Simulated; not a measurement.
Take the following structure.

```
CELL_PARAMETERS angstrom
3.46125 0.00000 0.00000
0.00000 3.46125 0.00000
0.00000 0.00000 3.46125
ATOMIC_POSITIONS crystal
Si 0.00000 0.00000 0.00000
Ni 0.00000 0.50000 0.50000
Ni 0.50000 0.00000 0.50000
Ni 0.50000 0.50000 0.00000
```

> Say what kind of structure these coordinates give.

This is SiNi₃. It takes space group Pm-3m (No. 221) on a primitive cubic lattice. Prototype: Cu₃Au (L1₂) type. The cell comprises 1 formula unit: 1 Si, 3 Ni. The Si atoms are each bonded to twelve Ni in a cuboctahedral arrangement at 2.45 Å. Ni is surrounded by eight Ni and four Si in a cuboctahedral arrangement (2.45 Å to Ni, 2.45 Å to Si). The bonds build a three-dimensional framework.

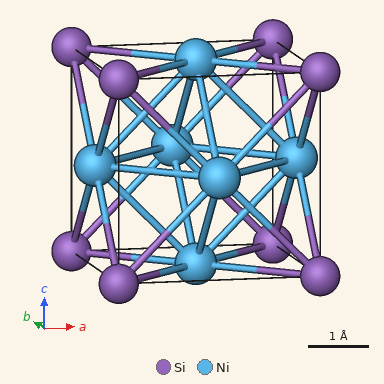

Shown here is a ball-and-stick view of the crystal, taken slightly off an axis. The parallelepiped is the conventional unit cell.

Its origin is a structure as deposited in the Crystallography Open Database. A relaxation with DFT PBEsol, scalar-relativistic, plane waves, PAW gave the geometry drawn.

Run time: a run of the PBEsol cell relaxation behind this (4 atoms in its input) took 12 s on one thread of Intel Xeon 6975P-C (Granite Rapids), with a peak memory of 0.46 GiB. The host was shared with other jobs. The program was a development build.
